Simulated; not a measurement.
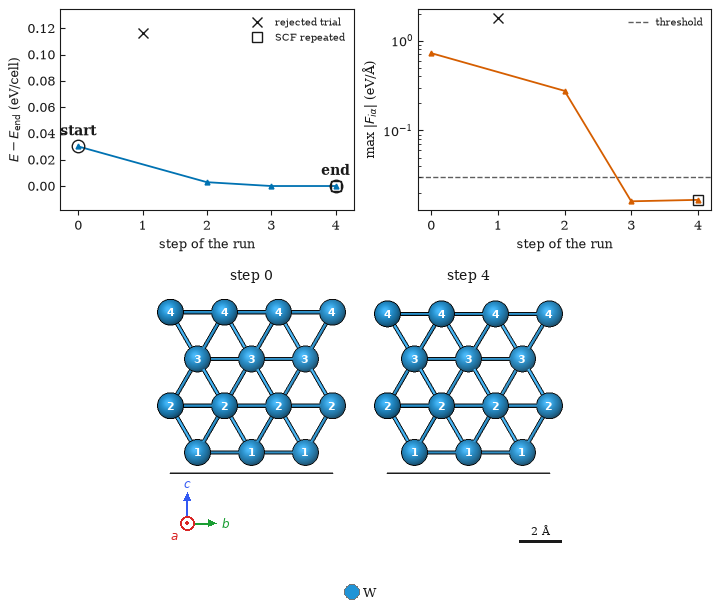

First and last geometry of a constrained relaxation of a slab of composition W (cut from the Im-3m phase), with the history of the run. Style: ball-and-stick. Shown: the 3 × 3 repeat of the cell, outlined in the plane, without the vacuum, along the a axis.

Case: clean slab, lower half held. The slab is the (1 1 0) face of W. 2 atoms are held fixed.

The calculation used an electronic-structure code, DFT PBEsol, scalar-relativistic, plane waves, PAW.

Input
```yaml
crystal:
  lattice:
    - [2.731756133, 0.0, 0.0]
    - [-0.9105853777, 2.5755243816, 0.0]
    - [0.0, 0.0, 23.6914086276]
  atoms:
    - { symbol: W, position: [0.5, 0.5, 0.3587798486] }
    - { symbol: W, position: [0.0, 0.0, 0.4529266162] }
    - { symbol: W, position: [0.5, 0.5, 0.5470733838] }
    - { symbol: W, position: [0.0, 0.0, 0.6412201514] }
basis:
  ecutwfc: 420
kpoints:
  mp_grid: { grid: [11, 11, 1] }
hamiltonian:
  xc: pbesol
scf:
  occupations: { method: gaussian, width: 0.1 }
output:
  forces: true
  eigenvalues: true
  write_density: true
  write_potential: true
  elf: true
  volumetric_format: npy
relax:
  adjacent_minimum: "off"
  f_tol: 0.03
  max_steps: 70
  constraints: [{ sites: [0, 1] }]
efield:
  axis: 3
  dipole_correction: true
  ramp_width: 0.04
```

Command:
```bash
dft run input.yaml --threads 1 --pin off --max-ram 2560MiB --backend cpu --events-out ev --progress --plain --runs-dir out
```

Q: What do the curves and the structures tell?

A: It converged. W4 moves most: 0.080 Å along the normal (−c). The cell stays as it was. Near-neighbour distances that change, for instance: W3–W4 2.732 → 2.666 Å, W3–W4 (another image) 3.154 → 3.097 Å. Bond angles that change, for instance: W3–W4–W3 70.5° → 72.6°. The energy falls by 30.1 meV per cell of the calculation in 2 accepted moves (4 points after the start). The largest force component left free by the constraints goes from 0.72 to 0.017 eV/Å. The line search rejected the trial step at point 1 of the run, counted from 0. 1 step only repeated the SCF at the same geometry.

Cost: a run of the PBEsol relaxation behind this (4 atoms in its input) needed 99 s of wall time on one thread of Arm Neoverse V2, with a peak memory of 0.44 GiB. The host was shared, and the program was a development build.
